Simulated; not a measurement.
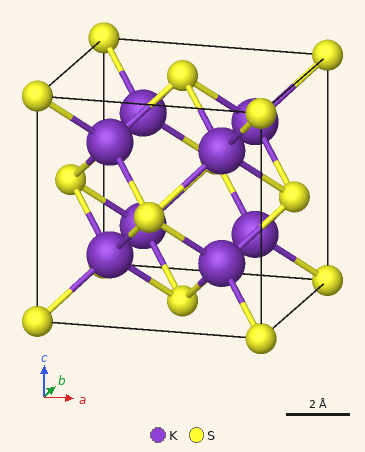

Starting structure of crystalline K2S (built on the database structure type). The picture is a ball-and-stick view of the conventional cell (4 times the calculation's cell), seen slightly off an axis. Lengths and directions refer to the drawn axes.

Level of theory: DFT, PBEsol, plane waves, PAW.

The input:
```yaml
crystal:
  lattice:
    - [0.0, 3.7069394613, 3.7069394613]
    - [3.7069394613, 0.0, 3.7069394613]
    - [3.7069394613, 3.7069394613, 0.0]
  atoms:
    - { symbol: K, position: [0.75, 0.75, 0.75] }
    - { symbol: K, position: [0.25, 0.25, 0.25] }
    - { symbol: S, position: [0.0, 0.0, 0.0] }
kpoints:
  mp_grid: { grid: [6, 6, 6] }
hamiltonian:
  xc: pbesol
scf:
  occupations: { method: fermi_dirac, width: 0.03 }
relax:
  f_tol: 0.01
  cell: {}
  max_steps: 120
```

Command:
```bash
dft run input.yaml --threads 2 --pin off --max-ram 29491MiB --backend cpu --events-out ev --progress --plain --runs-dir out
```

What does the optimiser find from here?

The atoms keep their places relative to the cell (all moves are under 0.005 Å). The volume changes by −3.2 %, with a = b = c 7.414 → 7.335 Å (−1.1 %). Among the contacts that change: K1–S3 3.210 → 3.176 Å. The space group stays Fm-3m (No. 225). After 2 accepted moves (3 points after the start) the energy has fallen by 2.0 meV per atom. All forces vanish by symmetry, so only the cell relaxes. Pressure: −0.59 GPa at the start and 0.02 GPa at the end. At 1 point the geometry stayed and the basis and grid were re-selected for the new cell (energy shift of less than 0.05 meV per atom at most each time).

After the run, drawn alike:

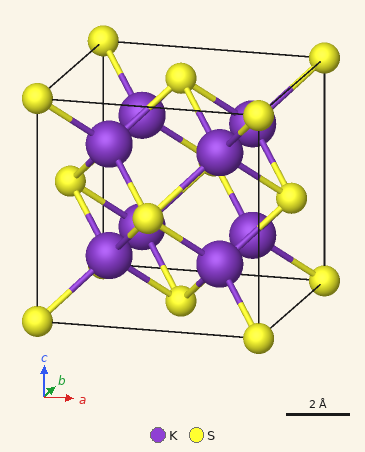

Timing: the PBEsol relaxation behind this (3 atoms in its input) took 2.1 s of wall time on 2 threads of AMD EPYC 7R13 (Zen 3), with a peak memory of 0.49 GiB. The host was shared, and the program was a development build.
